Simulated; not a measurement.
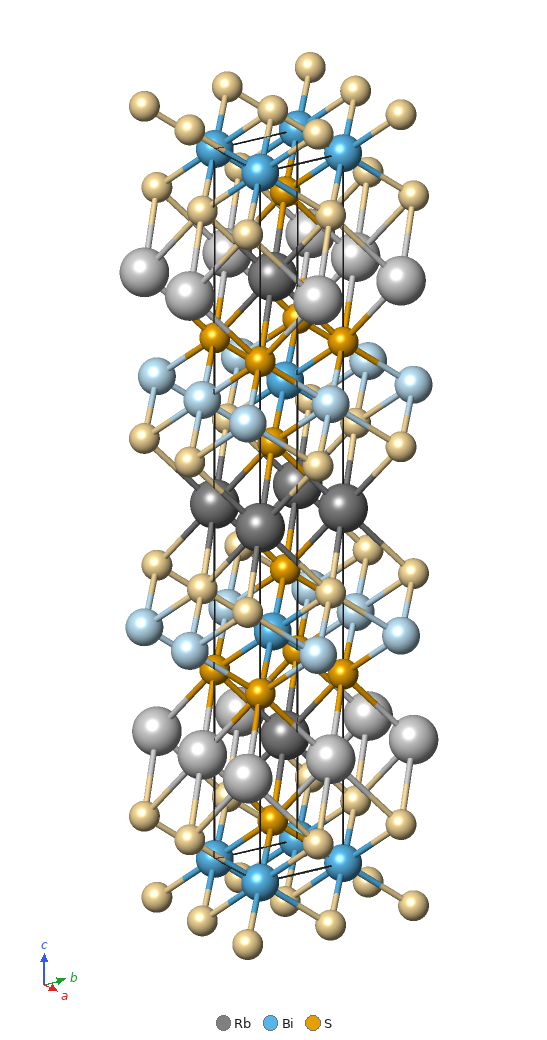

The crystal in a ball-and-stick representation, seen slightly off an axis. The frame is the conventional unit cell; atoms at its boundary are shown with their periodic copies. Every bond is drawn to its end, so some atoms lie outside the box, in fainter colours.

RbBiS2, α-NaFeO₂ type, space group R-3m (No. 166), a = 4.160 Å, b = 4.160 Å, c = 23.130 Å, α = 90.00°, β = 90.00°, γ = 120.00°. The model was built from a structure listed in the Materials Project. Earlier steps of the study may have refined or changed the cell and positions. It went into a calculation with the program.

This one geometry was computed with an electronic-structure code (DFT, plane waves, PAW) at four levels of theory: PBE, PBE with spin-orbit coupling, r2SCAN and LDA. It was relaxed beforehand with r2SCAN.

Question: Which level gives the highest pressure at this volume, and what does that say about its equilibrium volume?

Answer: Highest: PBE (0.9 GPa) and PBE with spin-orbit coupling (1.2 GPa), which points to the largest equilibrium volume. Lowest, with the smallest volume: LDA (-2.7 GPa). Levels within 0.5 GPa of each other can't be told apart.

Question: How does the band gap change with the level of theory?

Answer: PBE with spin-orbit coupling: a gap of 0.93 eV, indirect; LDA: a gap of 1.23 eV, indirect; PBE: a gap of 1.38 eV, indirect; r2SCAN: a gap of 1.68 eV, indirect.

Question: Collect the results in a table.

Answer:
| level | cutoff (eV) | k-mesh of the run's cell | gap (eV) | pressure (GPa) |
| --- | --- | --- | --- | --- |
| PBE | 420 | 8×8×8 | 1.38 | 0.9 |
| PBE with spin-orbit coupling | 420 | 8×8×8 | 0.93 | 1.2 |
| r2SCAN | 500 | 8×8×8 | 1.68 | 0.0 |
| LDA | 420 | 8×8×8 | 1.23 | -2.7 |

Gaps are taken on the k-mesh, the band path or extra points of each run.

Cost: 4 timed runs behind this (inputs of 4 atoms) took 11 to 87 s of wall time each, on 2 threads of Arm Neoverse N1. Among them: LDA single point, 11 s; PBE band structure, 15 s; r2SCAN single point, 30 s. Launch command: `dft run input.yaml --threads 2 --pin off --max-ram 2211MiB --backend cpu --events-out ev --progress --plain --runs-dir out`. Each time covers all that its run computed. The hosts were shared, so the times are rough. The program was a development build.
